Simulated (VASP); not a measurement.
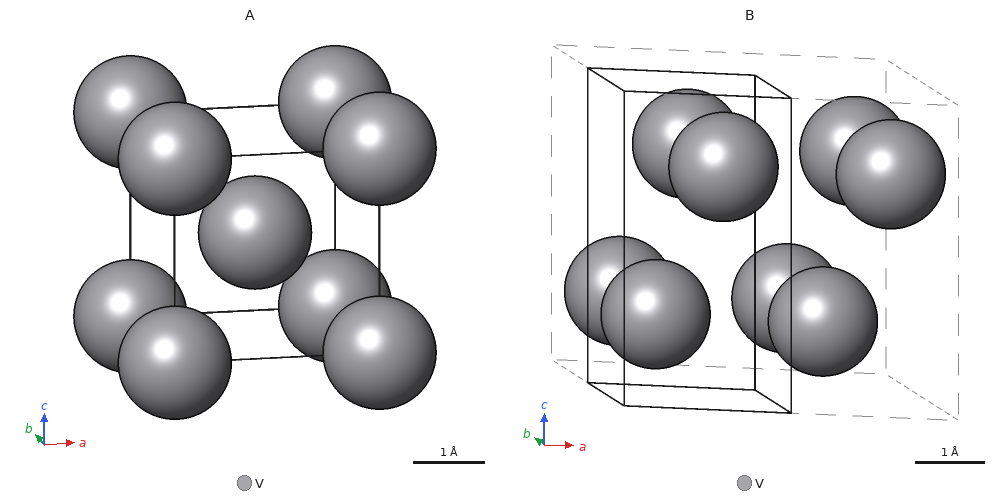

Two structures of V, each relaxed (cell and atoms) at zero pressure; conventional cells in solid outline, small ones repeated, each panel with its own scale. Alike in all runs: VASP 6.6.1; functional PBEsol; VASP's PAW PBE potentials, release 64 (V_sv); cutoff 600 eV; occupations gaussian, width 0.1 eV; no spin polarisation; no spin-orbit coupling.

**Name the structure in each panel.**

A: body-centred cubic (W type), Im-3m; B: hexagonal close-packed (Mg type), P6₃/mmc.

**Which of these is lowest in energy, and how far above it do the others lie?**

A, then B (+268 meV/atom), static energies at zero smearing.

**Collect the results in a table.**

| panel | space group | E − E(lowest) (meV/atom) | volume (Å³/atom) |
| --- | --- | --- | --- |
| A | Im-3m | 0 | 13.0 |
| B | P6₃/mmc | 268 | 13.3 |

The starts are database entries or structure types tried for this composition, and the most stable form need not be among them.

Timing: of two timed runs behind this (PBEsol cell relaxation), the shorter took 44 s of wall time and the longer 11 min, on one MPI rank of Intel Xeon Platinum 8488C (Sapphire Rapids). Launch command: `mpirun -np 1 vasp_std > vasp.out`. The hosts were shared, so the times are rough.
